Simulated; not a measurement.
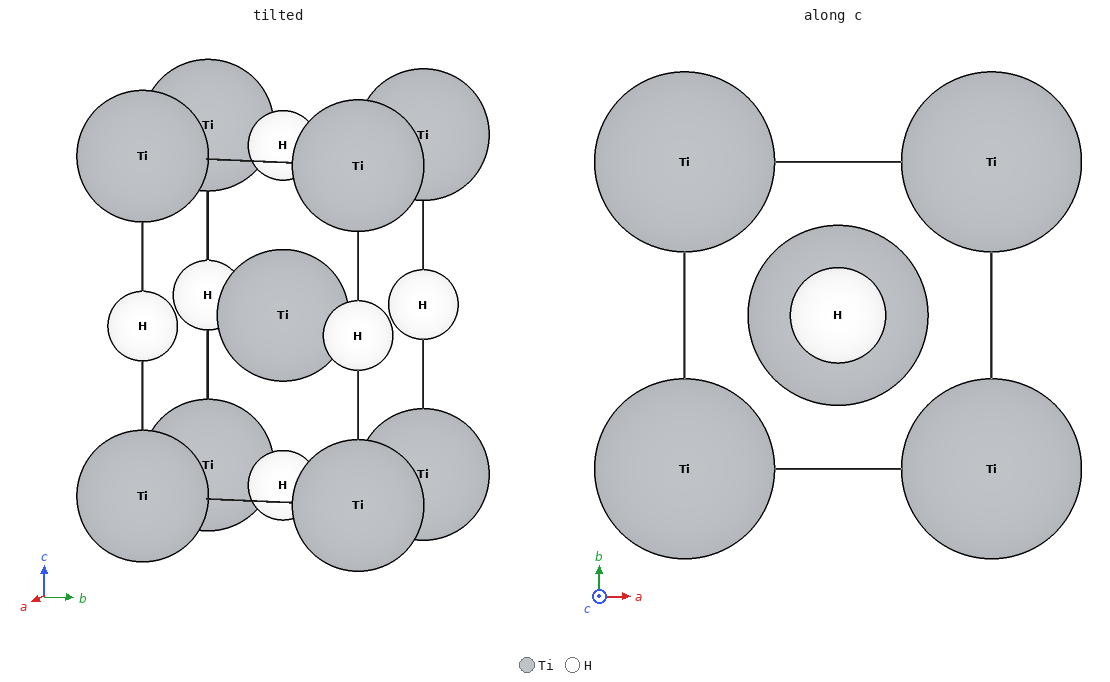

An orthographic spheres-only view of the structure, slightly off an axis and along the c axis. One conventional unit cell is outlined, and atoms on its boundary appear in each equivalent place.

Describe the arrangement of the atoms.

Its composition is TiH. Space group I4/mmm (No. 139), lattice body-centred tetragonal. Content of the cell: 2 Ti, 2 H (Z = 2).

Source of the structure: a structure listed in the Materials Project. The cell was then strained or its atoms displaced on purpose. A calculation with the program used it as input.

At this level of theory the cell isn't at rest (compressed, at 13 GPa), so its distances can differ from those at equilibrium, the more so the softer the solid.

The r2SCAN single point behind this (2 atoms in its input) took 7.2 s of wall time on one thread (processor not recorded). The program was a development build.
